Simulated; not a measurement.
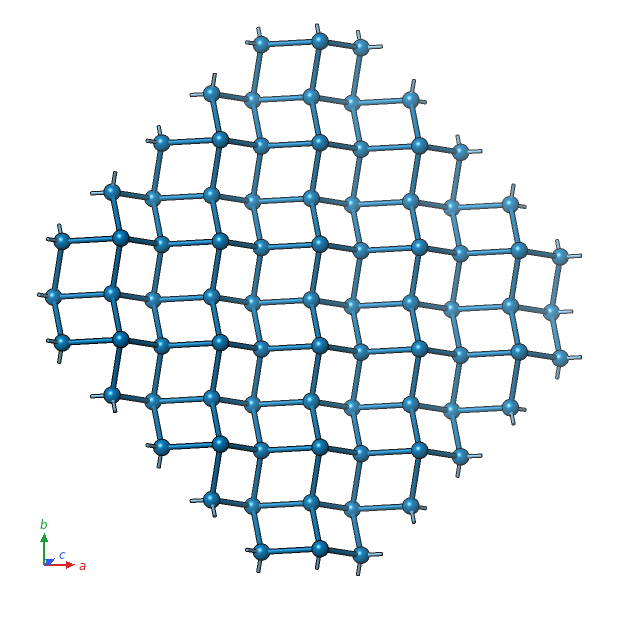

A cut-out of a periodic net derived from a crystal structure. Nodes are coloured by topological kind. One layer is drawn. Edges to nodes outside the piece are drawn as stubs.

What net is this?

Answer. A uninodal 4-connected, two-periodic (layers) net. It is the sql net, known from the square lattice.

Give point symbol and coordination sequence.

Answer. 4^4.6^2, sequence 4, 8, 12, 16, 20, 24.

Where the net comes from. The compound is NaCuSe (space group P4/nmm, No. 129), taken as the geometry relaxed with DFT PBE, scalar-relativistic, plane waves, PAW. Bonds are taken as Cu–Se below 2.9 Å; Na is left out of the net, as the electropositive filling of the structure. Atoms with one bond or none are removed and atoms with two bonds are replaced by edges, until no such atom is left. Cu and Se are 4-connected nodes.

The PBE cell relaxation behind this (6 atoms in its input) took 2.7 min (wall time) on one thread of Arm Neoverse V2. The host was shared, and the program was a development build.
